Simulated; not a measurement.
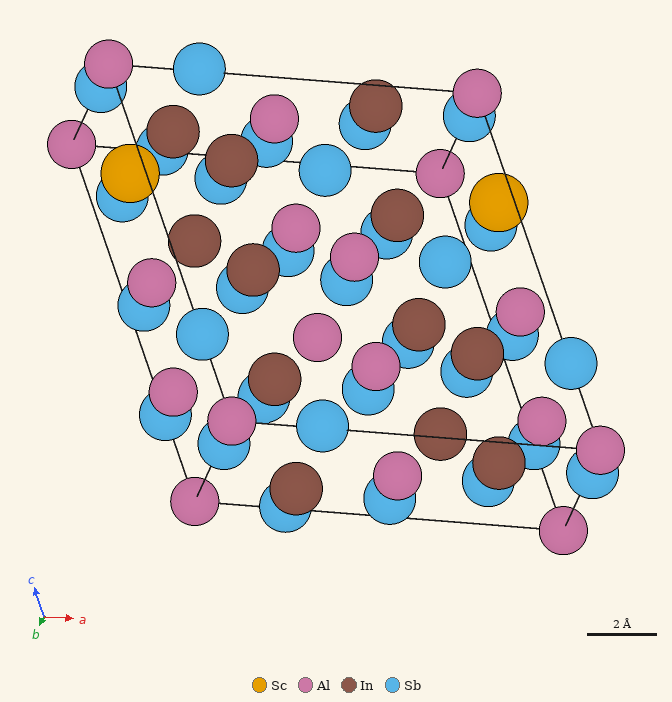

**Figure 1.** The structure as given in the input (spheres-only view of the cell of the calculation, seen at an oblique angle). An atom can appear more than once, as a periodic image.

**Geometry relaxation of ScAl7In8Sb16 (part 1 of 3)**

The run: geometry relaxation of ScAl7In8Sb16 (defect cell, 32 atoms in the cell). Method and program: DFT PBE, scalar-relativistic, plane waves, PAW, no spin polarisation.

The structure derives from a Materials Project entry. It belongs to a series of runs on one base structure; here: Sc on a Al site (a), charge +0, atoms relaxed at the host's cell.

### The program's output
```
Engine: dft, x86_64-unknown-linux-gnu
Pseudopotentials: kind: paw
Pseudopotential: Sc, paw, valence charge 11, recommended cutoff 420 eV (normal), Sc.paw
Pseudopotential: Al, paw, valence charge 3, recommended cutoff 420 eV (normal), Al.paw
Pseudopotential: In, paw, valence charge 13, recommended cutoff 420 eV (normal), In.paw
Pseudopotential: Sb, paw, valence charge 15, recommended cutoff 420 eV (normal), Sb.paw
Functional definition: PBE
  parameter kappa = 0.804
  parameter beta = 0.06672455060314922
  exchange = pbe_x(kappa = kappa, mu = beta*pi^2/3)
  correlation = pbe_c(beta = beta)
Crystal: 32 atoms, lattice volume = 1059.593 Å³
Basis set: ecut = 420 eV, 20833 PW (Γ), exchange–correlation on 150×150×150 points (8 copies of the dense FFT grid, shifted against one another)
Bands: 226, of which v1, the nominal top of the filled ones, is band 188 counted from 1 (187 counted from 0)
Symmetry: 8 space group operations
Space group: I-42m (ITA 121), of the structure as read, at distance tolerance 1.0e-4 Å
k-points: 3 of 8 (time reversal used)
Non-local potential: Sc, projectors of the file, l = 0: 3, l = 1: 2, l = 2: 3, l = 3: 1
Non-local potential: Al, projectors of the file, l = 0: 2, l = 1: 2, l = 2: 1
Non-local potential: In, projectors of the file, l = 0: 2, l = 1: 2, l = 2: 2, l = 3: 2
Non-local potential: Sb, projectors of the file, l = 0: 2, l = 1: 2, l = 2: 2, l = 3: 2
PAW form: soft (Blöchl's): semilocal exchange-correlation on the pseudo side does not see the compensation charge
PAW one-centre angular grid: Sc, 590 points (default); XC on 64 Gauss nodes
PAW one-centre angular grid: Al, 110 points (default); XC on 64 Gauss nodes
PAW one-centre angular grid: In, 590 points (default); XC on 64 Gauss nodes
PAW one-centre angular grid: Sb, 590 points (default); XC on 64 Gauss nodes
Initial density: superposition of atomic densities (neutral atoms: chi_scale 0, normalization atom), corrected by the library's trained network
Initial wavefunctions: pseudopotential atomic-orbital guess
Functional: x = pbe(κ = 0.804, μ = 0.2195149727645171), c = pbe(β = 0.06672455060314922)
SCF iter   1: F=—  HF=-154437.526391 eV  |F-HF|=—  |Δ(HF+E_count)|=         —  Δρ=2.04e-3  dr2=1.36e-1  ethr=1.77e-3  ⟨swp⟩=6.0  Hψ=2815  notcnv=0  defer=42
preconditioner: auto → Resta (q_TF=auto, 2.296 Å⁻¹)  ε∞=3.3  [insulator: Δε(μ)=1.435 eV  Ē_g=10.899 eV  σ=0.020 eV  W_gap=1.00  n_scr=224 (ndim 8)  ℏωp=16.5 eV  f_vac=0.068  D(μ)=0.00/eV (n_scr^D=0)  ε∞_Penn≈3.3]
SCF iter   2: F=—  HF=-154437.509436 eV  |F-HF|=—  |Δ(HF+E_count)|=   1.70e-2  Δρ=1.52e-3  dr2=5.82e-2  ethr=3.62e-5  ⟨swp⟩=3.0  Hψ=1375  notcnv=0  defer=97
SCF iter   3: F=—  HF=-154437.504945 eV  |F-HF|=—  |Δ(HF+E_count)|=   4.49e-3  Δρ=7.33e-4  dr2=1.61e-2  ethr=1.55e-5  ⟨swp⟩=2.7  Hψ=1169  notcnv=0  defer=97
SCF iter   4: F=—  HF=-154437.504757 eV  |F-HF|=—  |Δ(HF+E_count)|=   1.89e-4  Δρ=3.26e-4  dr2=2.97e-3  ethr=4.28e-6  ⟨swp⟩=2.0  Hψ=692  notcnv=0  defer=97
SCF iter   5: F=—  HF=-154437.505678 eV  |F-HF|=—  |Δ(HF+E_count)|=   9.21e-4  Δρ=9.43e-5  dr2=2.35e-4  ethr=7.91e-7  ⟨swp⟩=2.0  Hψ=869  notcnv=0  defer=97
SCF iter   6: F=—  HF=-154437.505846 eV  |F-HF|=—  |Δ(HF+E_count)|=   1.68e-4  Δρ=2.25e-5  dr2=1.61e-5  ethr=6.25e-8  ⟨swp⟩=2.0  Hψ=773  notcnv=0  defer=97
SCF iter   7: F=-154437.505863 eV  HF=-154437.505862 eV  |F-HF|=7.74e-7  |Δ(HF+E_count)|=   1.55e-5  Δρ=6.68e-6  dr2=9.96e-7  ethr=4.16e-9  ⟨swp⟩=18.0  Hψ=6577  notcnv=0
SCF 1 converged in 7 iterations: F = -154437.505863 eV  dr2 = 9.96e-7
  greatest PAW one-centre occupation: 0.998 electrons in one spin orbital (limit 2), on the Sc atom at site 0 (counted from 0), in its partial waves of l = 0
relax step   1: F+E_penalty+E_count = -154437.50586258 eV  Δ(F+E_penalty+E_count) = +0.000e0 eV  max|allowed force component| = 8.950e-1 eV/Å  Δτ_max = 0.0000 Å  (7 SCF iters, dr2 threshold 1.56e-5 eV, accepted)
Initial density: handed on by an earlier stage of this run
Initial wavefunctions: those handed on with the density
iter 1 solved again at ethr=3.14e-4 eV; its pass at ethr=3.10e-3 eV (dr2=1.18e0 eV) is discarded
SCF iter   1: F=—  HF=-154437.847160 eV  |F-HF|=—  |Δ(HF+E_count)|=         —  Δρ=6.30e-3  dr2=1.21e0  ethr=3.14e-4  ⟨swp⟩=1.3  Hψ=2052  notcnv=0  defer=89
preconditioner: auto → Resta (q_TF=auto, 2.296 Å⁻¹)  ε∞=3.3  [insulator: Δε(μ)=1.565 eV  Ē_g=10.919 eV  σ=0.020 eV  W_gap=1.00  n_scr=224 (ndim 8)  ℏωp=16.5 eV  f_vac=0.056  D(μ)=0.00/eV (n_scr^D=0)  ε∞_Penn≈3.3]
SCF iter   2: F=—  HF=-154437.746831 eV  |F-HF|=—  |Δ(HF+E_count)|=   1.00e-1  Δρ=4.98e-3  dr2=6.18e-1  ethr=3.14e-4  ⟨swp⟩=4.0  Hψ=1985  notcnv=0  defer=94
SCF iter   3: F=—  HF=-154437.683756 eV  |F-HF|=—  |Δ(HF+E_count)|=   6.31e-2  Δρ=1.84e-3  dr2=4.98e-2  ethr=1.64e-4  ⟨swp⟩=4.0  Hψ=1196  notcnv=0  defer=95
SCF iter   4: F=—  HF=-154437.680861 eV  |F-HF|=—  |Δ(HF+E_count)|=   2.90e-3  Δρ=7.80e-4  dr2=1.40e-2  ethr=1.33e-5  ⟨swp⟩=3.0  Hψ=855  notcnv=0  defer=95
SCF iter   5: F=—  HF=-154437.679678 eV  |F-HF|=—  |Δ(HF+E_count)|=   1.18e-3  Δρ=3.55e-4  dr2=3.36e-3  ethr=3.72e-6  ⟨swp⟩=2.0  Hψ=1163  notcnv=0  defer=95
SCF iter   6: F=—  HF=-154437.679335 eV  |F-HF|=—  |Δ(HF+E_count)|=   3.43e-4  Δρ=3.27e-5  dr2=1.54e-5  ethr=8.95e-7  ⟨swp⟩=2.0  Hψ=1290  notcnv=0  defer=97
SCF iter   7: F=-154437.679333 eV  HF=-154437.679344 eV  |F-HF|=1.05e-5  |Δ(HF+E_count)|=   8.97e-6  Δρ=2.10e-5  dr2=1.34e-5  ethr=4.11e-9  ⟨swp⟩=19.0  Hψ=6672  notcnv=0
SCF 2 converged in 7 iterations: F = -154437.679333 eV  dr2 = 1.34e-5
relax step   2: F+E_penalty+E_count = -154437.67933341 eV  Δ(F+E_penalty+E_count) = -1.735e-1 eV  max|allowed force component| = 4.704e-1 eV/Å  Δτ_max = 0.1995 Å  (7 SCF iters, dr2 threshold 5.01e-5 eV, accepted)
SCF iter   1: F=—  HF=-154437.772389 eV  |F-HF|=—  |Δ(HF+E_count)|=         —  Δρ=2.31e-3  dr2=1.47e-1  ethr=6.09e-4  ⟨swp⟩=4.7  Hψ=1155  notcnv=0  defer=97
preconditioner: auto → Resta (q_TF=auto, 2.296 Å⁻¹)  ε∞=3.3  [insulator: Δε(μ)=1.355 eV  Ē_g=10.845 eV  σ=0.020 eV  W_gap=1.00  n_scr=224 (ndim 8)  ℏωp=16.5 eV  f_vac=0.057  D(μ)=0.00/eV (n_scr^D=0)  ε∞_Penn≈3.3]
SCF iter   2: F=—  HF=-154437.769462 eV  |F-HF|=—  |Δ(HF+E_count)|=   2.93e-3  Δρ=1.95e-3  dr2=9.66e-2  ethr=3.91e-5  ⟨swp⟩=4.0  Hψ=1395  notcnv=0  defer=94
SCF iter   3: F=—  HF=-154437.756962 eV  |F-HF|=—  |Δ(HF+E_count)|=   1.25e-2  Δρ=7.12e-4  dr2=3.39e-3  ethr=2.57e-5  ⟨swp⟩=3.3  Hψ=1191  notcnv=0  defer=94
SCF iter   4: F=—  HF=-154437.757253 eV  |F-HF|=—  |Δ(HF+E_count)|=   2.91e-4  Δρ=2.13e-4  dr2=1.22e-3  ethr=9.01e-7  ⟨swp⟩=2.0  Hψ=1259  notcnv=0  defer=94
SCF iter   5: F=—  HF=-154437.757101 eV  |F-HF|=—  |Δ(HF+E_count)|=   1.52e-4  Δρ=3.02e-5  dr2=1.86e-5  ethr=3.25e-7  ⟨swp⟩=2.0  Hψ=1161  notcnv=0  defer=94
SCF iter   6: F=-154437.757102 eV  HF=-154437.757106 eV  |F-HF|=4.03e-6  |Δ(HF+E_count)|=   4.37e-6  Δρ=1.50e-5  dr2=6.28e-6  ethr=3.68e-9  ⟨swp⟩=17.3  Hψ=6289  notcnv=0
SCF 3 converged in 6 iterations: F = -154437.757102 eV  dr2 = 6.28e-6
relax step   3: F+E_penalty+E_count = -154437.75710159 eV  Δ(F+E_penalty+E_count) = -7.777e-2 eV  max|allowed force component| = 6.666e-2 eV/Å  Δτ_max = 0.0685 Å  (6 SCF iters, dr2 threshold 1.38e-5 eV, accepted)
SCF iter   1: F=—  HF=-154437.762067 eV  |F-HF|=—  |Δ(HF+E_count)|=         —  Δρ=6.71e-4  dr2=5.42e-3  ethr=5.53e-5  ⟨swp⟩=3.3  Hψ=1037  notcnv=0  defer=94
preconditioner: auto → Resta (q_TF=auto, 2.296 Å⁻¹)  ε∞=3.3  [insulator: Δε(μ)=1.416 eV  Ē_g=10.860 eV  σ=0.020 eV  W_gap=1.00  n_scr=224 (ndim 8)  ℏωp=16.5 eV  f_vac=0.057  D(μ)=0.00/eV (n_scr^D=0)  ε∞_Penn≈3.3]
SCF iter   2: F=—  HF=-154437.761644 eV  |F-HF|=—  |Δ(HF+E_count)|=   4.23e-4  Δρ=4.05e-4  dr2=2.59e-3  ethr=1.44e-6  ⟨swp⟩=2.3  Hψ=1358  notcnv=0  defer=94
SCF iter   3: F=—  HF=-154437.761399 eV  |F-HF|=—  |Δ(HF+E_count)|=   2.46e-4  Δρ=2.38e-4  dr2=7.02e-4  ethr=6.89e-7  ⟨swp⟩=2.0  Hψ=1165  notcnv=0  defer=94
SCF iter   4: F=—  HF=-154437.761329 eV  |F-HF|=—  |Δ(HF+E_count)|=   6.99e-5  Δρ=1.08e-4  dr2=1.33e-4  ethr=1.87e-7  ⟨swp⟩=2.0  Hψ=640  notcnv=0  defer=94
SCF iter   5: F=—  HF=-154437.761318 eV  |F-HF|=—  |Δ(HF+E_count)|=   1.07e-5  Δρ=2.35e-5  dr2=7.57e-6  ethr=3.53e-8  ⟨swp⟩=2.0  Hψ=685  notcnv=0  defer=94
SCF iter   6: F=—  HF=-154437.761722 eV  |F-HF|=—  |Δ(HF+E_count)|=   4.04e-4  Δρ=4.03e-6  dr2=2.65e-7  ethr=2.01e-9  ⟨swp⟩=2.0  Hψ=773  notcnv=0  defer=94
SCF iter   7: F=-154437.761722 eV  HF=-154437.761722 eV  |F-HF|=8.53e-9  |Δ(HF+E_count)|=   1.80e-7  Δρ=9.12e-7  dr2=1.58e-8  ethr=2.66e-11  ⟨swp⟩=16.7  Hψ=4955  notcnv=0
SCF 4 converged in 7 iterations: F = -154437.761722 eV  dr2 = 1.58e-8
relax step   4: F+E_penalty+E_count = -154437.76172228 eV  Δ(F+E_penalty+E_count) = -4.621e-3 eV  max|allowed force component| = 1.870e-2 eV/Å  Δτ_max = 0.0166 Å  (7 SCF iters, accepted)
```

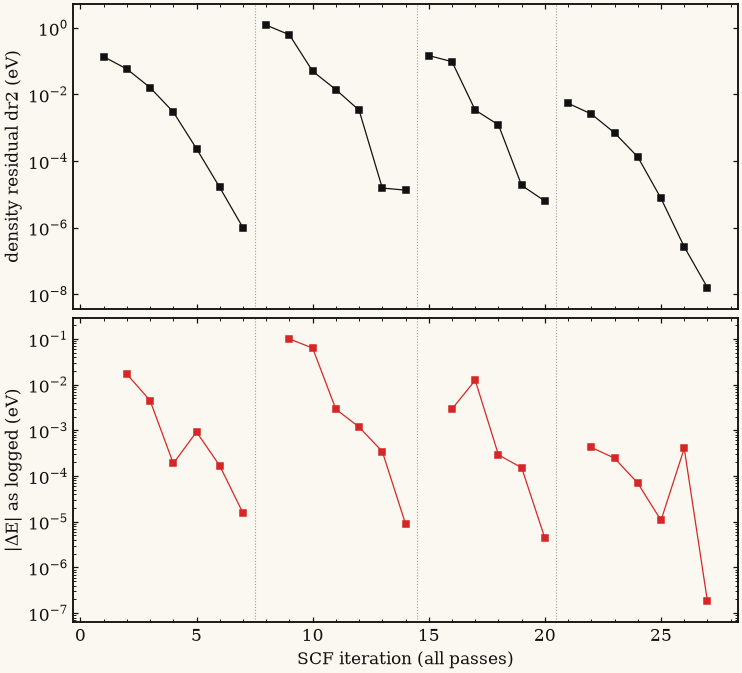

**Figure 2.** Convergence of the self-consistent field: density residual dr2 and size of the energy change against the SCF iteration. The dotted lines part the SCF passes of the relaxation: geometry steps, rejected trials and re-solves on a re-selected basis. The passes take 7, 7, 6 and 7 iterations.

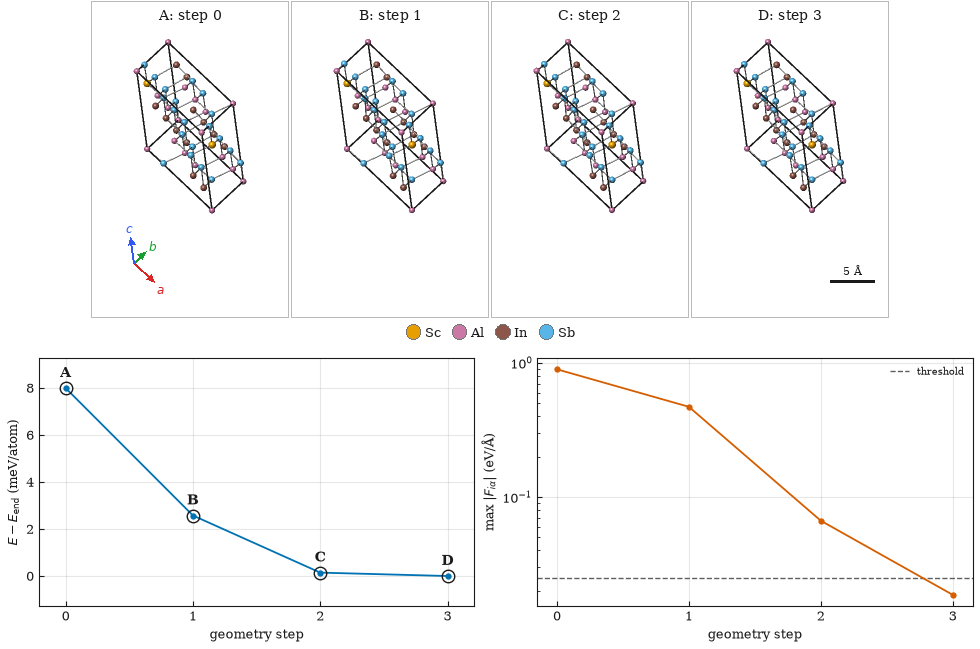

**Figure 3.** Frames of the relaxation (ball-and-stick view of the cell of the calculation, seen slightly off an axis) above the curves, on which the letters mark them (the first geometry is step 0 here and step 1 in the log).

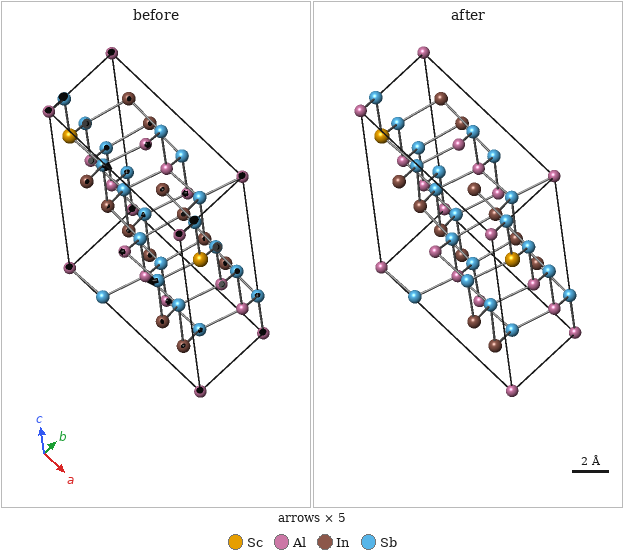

**Figure 4.** Before (left) and after (right) the relaxation, at one scale (ball-and-stick view of the cell of the calculation, seen slightly off an axis). The black arrows give the displacements, magnified 5 times. The largest moves, 0.13 Å, are those of Sb20, Sb21, Sb27 and Sb31. Largest moves by element: Sb 0.13 Å, Al 0.07 Å, In 0.03 Å. Sc stays in place. The cell stays as it was. Among the contacts that change: Sc1–Sb20 2.717 → 2.839 Å, Al2–Sb21 2.717 → 2.685 Å, Al2–Sb19 2.717 → 2.694 Å, Al7–Sb19 2.717 → 2.697 Å. Among the angles that change: Sc1–Sb31–In15 109.4° → 106.9°. The energy falls by 8.0 meV per atom in 3 geometry steps. The largest force component goes from 0.9 to 0.019 eV/Å. (Atoms are counted from 1 in the order of the input.)

```
SCF converged after 7 iterations
Free energy (F): -154437.761722 eV
Harris-Foulkes:  -154437.761722 eV  (|F-HF|=8.53e-9)
Internal energy: -154437.761722 eV  (E = F + TS)
E sigma→0 (E₀):  -154437.761722 eV
Fermi energy:    6.613070 eV
--- Per-component energies (eV) ---
  E_band       = -4091.424830
  E_kinetic    = 5668.141792
  E_local      = -43616.411366  (includes V_loc(G=0)·N_el)
  E_nonlocal   = 8902.890680
  E_hartree    = 19064.258109
  E_xc         = -4308.053901
  E_vxc        = -2651.201806  (∫ρ·V_xc dr)
  E_paw        = -110695.101878  (= ΣΔE_a)
  E_vpaw       = -10523.360899  (= ΣTr[D̂ρ^β])
  E_aug_tail   = 0.000176  (compensation charges beyond the density's cutoff)
  E_ewald      = -29453.485335
  E_smearing   = -0.000000  (= −TS)
  E_closure    = 0.000000  (closes the sum)
  Σ components = -154437.761722   (vs F -154437.761722, Δ=0.00e0)
```

Time and hardware: a run of the PBE relaxation behind this (32 atoms in its input) took 2.2 min (wall time) on 4 threads of Intel Xeon Platinum 8488C (Sapphire Rapids), with a peak memory of 3.5 GiB. Command: `dft run input.yaml --threads 4 --pin off --max-ram 10240MiB --backend cpu --events-out ev --progress --plain --runs-dir out`. The machine was shared with other jobs. The program was a development build.
